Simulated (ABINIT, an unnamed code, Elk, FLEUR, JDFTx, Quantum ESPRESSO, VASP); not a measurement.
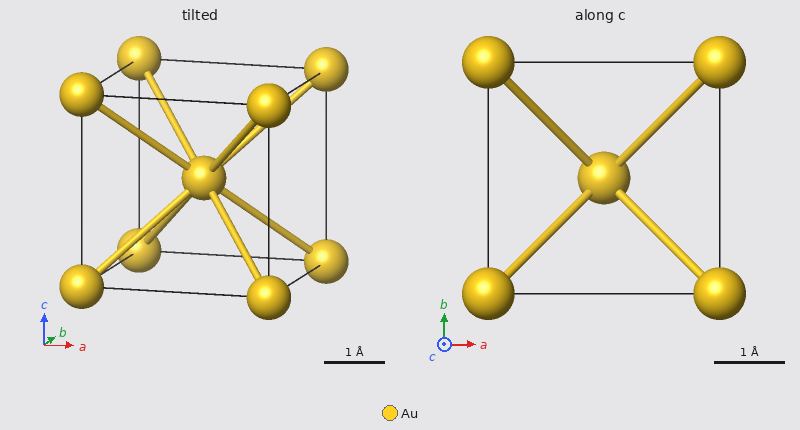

Au, body-centred cubic (W type), space group Im-3m (No. 229), a = 3.315 Å, b = 3.315 Å, c = 3.315 Å, α = 90.00°, β = 90.00°, γ = 90.00° (18.21 Å³/atom). Drawn in the ball-and-stick manner and seen slightly off an axis and along the c axis. The wireframe shows the conventional unit cell. The cell is a structure listed in the Materials Project. This isn't the form of Au at room conditions, which is fcc.

The cell was scaled uniformly, at fixed shape and fractional positions, in eight programs or potential sets. Alike in all runs: functional PBE; k mesh 11 × 11 × 11 on the run's cell of 1 atom; occupations fermi-dirac, width 0.05 eV; no spin polarisation; no spin-orbit coupling.

Energies from Quantum ESPRESSO (SSSP 1.3 efficiency):

```tsv
volume (Å³/atom)	E − E(lowest point) (meV/atom)
17.115	19.57
17.479	5.99
17.843	0.00
18.207	0.63
18.571	7.04
18.935	18.52
19.299	34.39
```

### What equilibrium volume and bulk modulus do these points give?

V0 = 17.99 Å³/atom (a0 = 3.301 Å), B0 = 136 GPa and B0′ = 5.7. V0 lies 1.2 % below the volume of the cell as given.

The same fit in all programs:

| program | V0 (Å³/atom) | a0 (Å) | B0 (GPa) | B0′ |
| --- | --- | --- | --- | --- |
| Quantum ESPRESSO (SSSP 1.3 efficiency) | 17.99 | 3.301 | 136 | 5.7 |
| VASP (PBE potentials, release 64 Au) | 18.07 | 3.306 | 134 | 5.7 |
| ABINIT (JTH PAW PBE v2.0) | 18.12 | 3.309 | 135 | 5.9 |
| FLEUR (all-electron) | 18.09 | 3.307 | 135 | 5.8 |
| unnamed-code LAPW (all-electron) | 18.08 | 3.307 | 134 | 5.7 |
| Elk (all-electron) | ? | ? | ? | ? |
| unnamed code (unnamed-code PAW soft_1) | 18.08 | 3.307 | 134 | 5.7 |
| JDFTx (PseudoDojo 0.5 standard) | 18.04 | 3.304 | 135 | 5.7 |

### Estimate the row of Elk (all-electron).

V0 = 18.08 Å³/atom, a0 = 3.307 Å, B0 = 134 GPa and B0′ = 5.5. The other rows span 17.99 to 18.12 Å³/atom and 134 to 136 GPa.

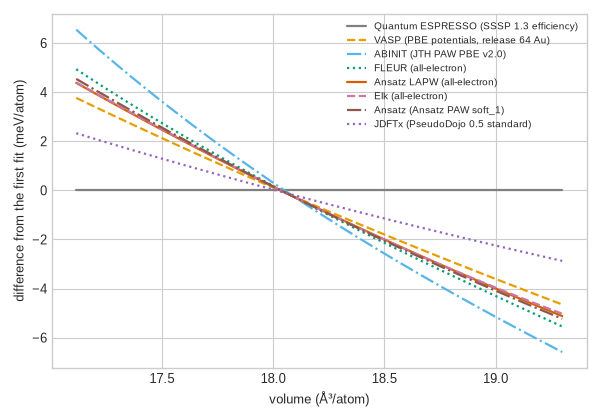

Each fitted curve, counted from its own minimum, less that of Quantum ESPRESSO (SSSP 1.3 efficiency). With one functional throughout, the spread comes from potentials, basis sets and numerical settings; B0′ is uncertain by a few tenths over so narrow a range.

Wall times, where recorded: PBE equation of state in the unnamed code (2 runs), 6 to 55 s each on one thread. They ran on various Arm Neoverse and Intel Xeon processors. The hosts were shared, and the unnamed code was a development build. Quantum ESPRESSO was version 7.5.
